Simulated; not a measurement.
Scan of the k-point mesh.
The run: ScAs (Fm-3m, 2 atoms in the cell), by DFT, PBE, PAW with the program's default frozen-core files, scalar-relativistic; cutoff 420 eV, Fermi–Dirac smearing of 0.03 eV.
ΔE is the free energy less its value at the densest setting, 14×14×14.
Dashed lines or grey bands mark the tolerance: 1 meV/atom.
On logarithmic panels, open markers lie below the reference value and filled ones above.
Values: 3×3×3, 5×5×5, 8×8×8 and 14×14×14.

How do the results converge (to 1 meV/atom and 0.1 GPa)?

Answer. The free energy is within 1 meV/atom of the densest setting's value from 8×8×8 on. That rests on a single mesh and may be a chance crossing. It is off by 100 meV/atom at 3×3×3 and 6.8 meV/atom at 5×5×5. The pressure is within 0.1 GPa of the densest setting's value from 8×8×8 on. It is 0.42 GPa at 3×3×3, −0.00 GPa at 5×5×5 and −0.15 GPa at 14×14×14.

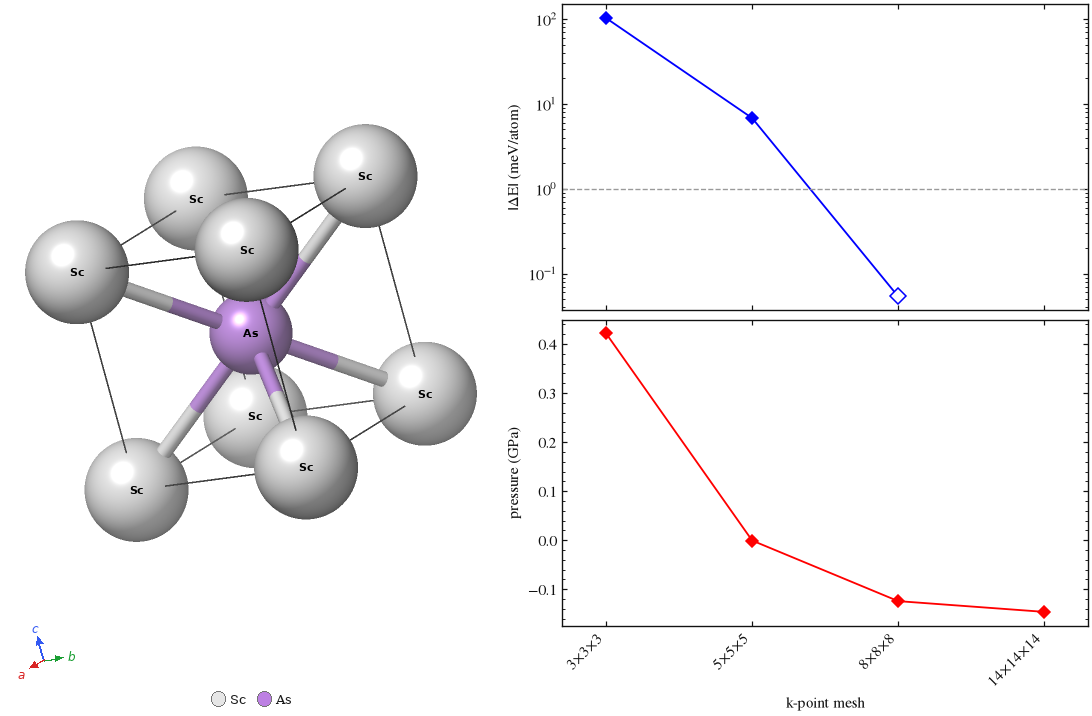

Beside the plot: the structure.

Timing: 4 timed runs behind this (inputs of 2 atoms) needed 1.5 to 3.1 s of wall time each, on one thread of Intel Xeon 6975P-C (Granite Rapids). The hosts were shared, so the times are rough. The program was a development build.
